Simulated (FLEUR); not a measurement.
## InTe: 5 runs along one coordinate

System: InTe (Fm-3m, 2 atoms in the cell).
Method: Kohn-Sham DFT of a periodic cell, LDA, all-electron, no spin polarisation (FLEUR MaX-R8.1 (later development tree)).

The 5 runs differ only in the geometry, by an even scaling of the cell at fixed fractional positions. The structure derives from an entry of the Crystallography Open Database.

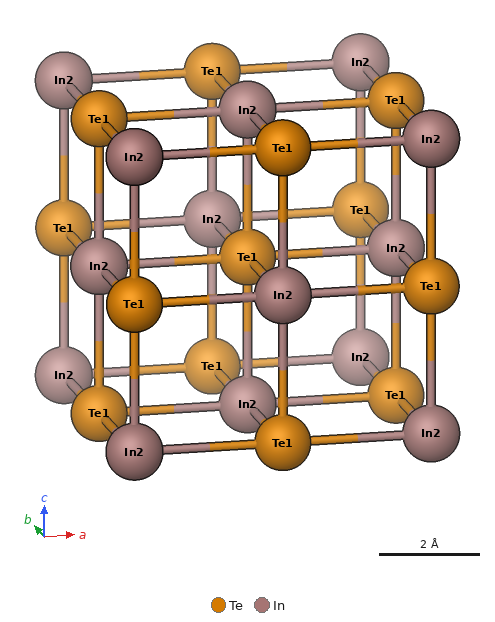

Figure 1. The structure of run 3 (ball-and-stick view of the cell 4 times as large as that of the calculation, set on its symmetry axes, seen slightly off an axis; atoms are numbered from 1 in the order of the input).

## Input of run 3
```
<?xml version="1.0" encoding="UTF-8" standalone="no"?>
<fleurInput fleurInputVersion="0.39">
   <comment>
      InTe                                                                                                
   </comment>
   <calculationSetup>
      <cutoffs Kmax="4.1" Gmax="12.7" GmaxXC="12.7" numbands="0"/>
      <scfLoop itmax="60" minDistance="0.00001" maxIterBroyd="15" imix="Anderson" alpha="0.05" precondParam="0.0" spinf="2.0" sdNocoIR="T"/>
      <coreElectrons ctail="T" frcor="F" kcrel="0" coretail_lmax="0"/>
      <xcFunctional name="vwn" relativisticCorrections="F"/>
      <magnetism jspins="1"/>
      <soc l_soc="F" theta="0.0" phi="0.0" spav="F"/>
      <expertModes spex="0" secvar="F"/>
      <geometryOptimization l_f="F" forcealpha="1.0" forcemix="BFGS" epsdisp="0.00001" epsforce="0.00001"/>
      <ldaU l_linMix="F" mixParam="0.05" spinf="1.0"/>
   </calculationSetup>
   <cell>
      <bzIntegration valenceElectrons="43.0" mode="hist" fermiSmearingEnergy="0.00183747">
         <kPointListSelection listName="default-1"/>
         <!-- k-points included here -->
         <xi:include xmlns:xi="http://www.w3.org/2001/XInclude" href="kpts.xml"> </xi:include>
      </bzIntegration>
      <!-- symmetry operations included here -->
      <xi:include xmlns:xi="http://www.w3.org/2001/XInclude" href="sym.xml"> </xi:include>
      <bulkLattice scale="1.0000000000">
         <bravaisMatrix>
            <row-1>    0.0000000000000000     5.8203564637679994     5.8203564637679994</row-1>
            <row-2>    5.8203564637679994     0.0000000000000000     5.8203564637679994</row-2>
            <row-3>    5.8203564637679994     5.8203564637679994     0.0000000000000000</row-3>
         </bravaisMatrix>
      </bulkLattice>
   </cell>
   <atomSpecies>
      <species name="Tellurium (Te)" element="Te" atomicNumber="52">
         <mtSphere radius="2.61" gridPoints="879" logIncrement="0.015"/>
         <atomicCutoffs lmax="10" lnonsphr="10"/>
         <electronConfig flipSpins="F">
            <coreConfig>(1s1/2) (2s1/2) (2p1/2) (2p3/2) (3s1/2) (3p1/2) (3p3/2) (4s1/2) (3d3/2) (3d5/2)</coreConfig>
            <valenceConfig>(4p1/2) (4p3/2) (5s1/2) (4d3/2) (4d5/2) (5p1/2) (5p3/2)</valenceConfig>
            <stateOccupation state="(5p1/2)" spinUp="0.666667" spinDown="0.666667"/>
            <stateOccupation state="(5p3/2)" spinUp="1.333333" spinDown="1.333333"/>
         </electronConfig>
         <energyParameters s="5" p="5" d="5" f="4"/>
         <lo type="SCLO" l="1" n="4" eDeriv="0"/>
         <lo type="SCLO" l="1" n="4" eDeriv="1"/>
         <lo type="SCLO" l="2" n="4" eDeriv="0"/>
         <lo type="SCLO" l="2" n="4" eDeriv="1"/>
         <lo type="SCLO" l="0" n="5" eDeriv="2"/>
         <lo type="SCLO" l="3" n="4" eDeriv="2"/>
      </species>
      <species name="Indium (In)" element="In" atomicNumber="49">
         <mtSphere radius="2.61" gridPoints="879" logIncrement="0.015"/>
         <atomicCutoffs lmax="10" lnonsphr="10"/>
         <electronConfig flipSpins="F">
            <coreConfig>(1s1/2) (2s1/2) (2p1/2) (2p3/2) (3s1/2) (3p1/2) (3p3/2) (3d3/2) (3d5/2)</coreConfig>
            <valenceConfig>(4s1/2) (4p1/2) (4p3/2) (5s1/2) (4d3/2) (4d5/2) (5p1/2) (5p3/2)</valenceConfig>
            <stateOccupation state="(5p1/2)" spinUp="0.166667" spinDown="0.166667"/>
            <stateOccupation state="(5p3/2)" spinUp="0.333333" spinDown="0.333333"/>
         </electronConfig>
         <energyParameters s="5" p="5" d="4" f="4"/>
         <lo type="SCLO" l="0" n="4" eDeriv="0"/>
         <lo type="SCLO" l="1" n="4" eDeriv="0"/>
         <lo type="SCLO" l="1" n="4" eDeriv="1"/>
         <lo type="SCLO" l="2" n="4" eDeriv="2"/>
         <lo type="SCLO" l="3" n="4" eDeriv="2"/>
      </species>
   </atomSpecies>
   <atomGroups>
      <atomGroup species="Tellurium (Te)">
         <relPos label="                   1">1.000/2.000 1.000/2.000 1.000/2.000</relPos>
         <force calculate="T" relaxXYZ="TTT"/>
      </atomGroup>
      <atomGroup species="Indium (In)">
         <relPos label="                   2">.0000000000 .0000000000 .0000000000</relPos>
         <force calculate="T" relaxXYZ="TTT"/>
      </atomGroup>
   </atomGroups>
   <output dos="F" band="F" slice="F">
      <checks vchk="F" cdinf="F"/>
      <bandDOS minEnergy="-.5*Htr" maxEnergy="0.5*Htr" sigma="0.015" storeEVData="T"/>
      <vacuumDOS vacdos="F" integ="F" star="F" nstars="0" locx1="0.0" locy1="0.0" locx2="0.0" locy2="0.0" nstm="0" tworkf="0.0"/>
      <unfoldingBand unfoldBand="F" supercellX="1" supercellY="1" supercellZ="1"/>
      <plotting iplot="0" polar="F">
         <plot TwoD="T" vec1="  1.0  0.0  0.0" vec2="  0.0  1.0  0.0" vec3="  0.0  0.0  1.0" zero="  0.0  0.0  0.0" file="plot"/>
      </plotting>
      <chargeDensitySlicing numkpt="0" minEigenval="0.0" maxEigenval="0.0" nnne="0" pallst="F"/>
      <specialOutput eonly="F"/>
      <moessbauerParams electricFieldGradient="T" isomerShift="T" coreHyperfine="T" valenceHyperfine="T"/>
      <magneticCircularDichroism mcd="F" energyLo="-10.0" energyUp="0.0"/>
   </output>
  <!-- We include the file relax.xml here to enable relaxations (see documentation) -->
  <xi:include xmlns:xi="http://www.w3.org/2001/XInclude" href="relax.xml"> <xi:fallback/> </xi:include>
</fleurInput>
```

Command:
```bash
inpgen -f crystal.txt -profile fastHighL; fleur_MPI
```

Run 4 has the same physical settings and fractional positions; its lattice vectors (Å) are:
```
   0.000000    3.120531    3.120531
   3.120531    0.000000    3.120531
   3.120531    3.120531    0.000000
```

## Results, with one run withheld

```tsv
run	volume per atom (Å³)	free energy per atom, from the lowest run given (meV)
1	27.465	4.93
2	28.049	0.00
3	29.218	2.44
4	30.387	?
5	30.971	30.29
```

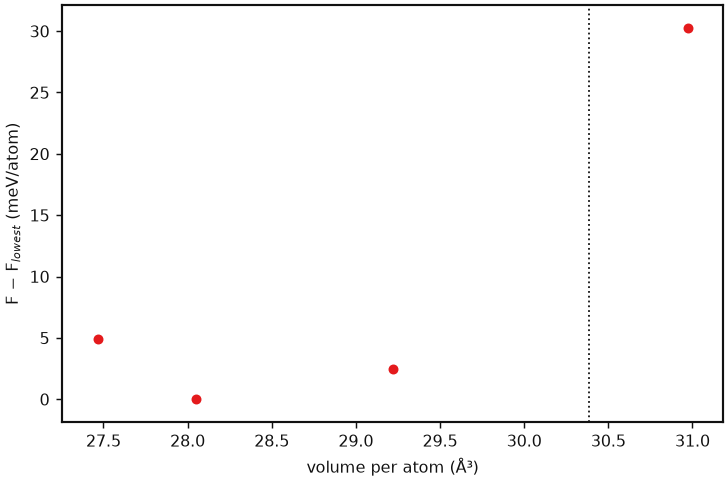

Figure 2. Free energy per atom of the runs given; the dotted line marks run 4.

Estimate the energy of run 4 from the others.

A quadratic polynomial in V^(−2/3) (the Birch–Murnaghan form), fitted to the 4 runs given, misses them by at most 0.08 meV per atom. With x = V^(−2/3) − 0.10625 Å⁻², it reads F = 0.18984 − 1896.4 x + 8.882e+05 x² (meV per atom). At run 4 it gives 18.17 meV per atom, and the run itself gives 18.27. The fit has its minimum at 28.444 Å³ per atom, where V d²F/dV² gives 51.2 GPa: the bulk modulus at this level, since symmetry fixes the shape and the positions.

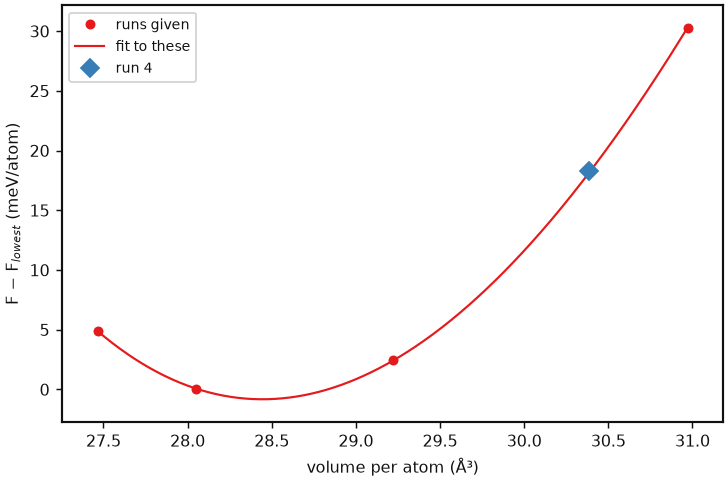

Figure 3. The fit and the withheld run.

## Output (run 4)
```
Welcome to FLEUR        (www.flapw.de)
      MaX-Release 8.1          (www.max-centre.eu)

 ========== k-point set info ==========
 Selected k-point list: default-1
 k-point list type: mesh
 8 x 8 x 8
 Number of k points: 29

 ------------Calculation Setup---------------------------
 Number of MPI-tasks      :            1
 Number of PE/node        :            1
 Number of OMP-threads    :            1
 Most efficient MPI parallelization for:
           1          29
 Additional eigenvalue parallelization possible
 Number of basis functions:          615
 Approximate size of matrices (H+S) per k-point:         0.006 GB
 --------------------------------------------------------

 Iteration:     1   Distance:       4.76039221 me/bohr^3

 Iteration:     2   Distance:       4.44134645 me/bohr^3

 Iteration:     3   Distance:       2.05115552 me/bohr^3

 Iteration:     4   Distance:       0.54870874 me/bohr^3

 Iteration:     5   Distance:       0.48546430 me/bohr^3

 Iteration:     6   Distance:       0.05255423 me/bohr^3

 Iteration:     7   Distance:       0.01748311 me/bohr^3

 Iteration:     8   Distance:       0.00846035 me/bohr^3

 Iteration:     9   Distance:       0.00180259 me/bohr^3

 Iteration:    10   Distance:       0.00072482 me/bohr^3

 Iteration:    11   Distance:       0.00024043 me/bohr^3

 Iteration:    12   Distance:       0.00001917 me/bohr^3

 Iteration:    13   Distance:       0.00001544 me/bohr^3

 Iteration:    14   Distance:       0.00000177 me/bohr^3

 ********************************************************************
 Run finished successfully
 Stop message:
   all done
 ********************************************************************
```

Run times: 5 timed runs behind this (LDA equation of state; inputs of 2 atoms) took 28 to 36 s of wall time each (median 33 s), on one thread of Intel Xeon 6975P-C (Granite Rapids). The hosts were shared, so the times are rough.
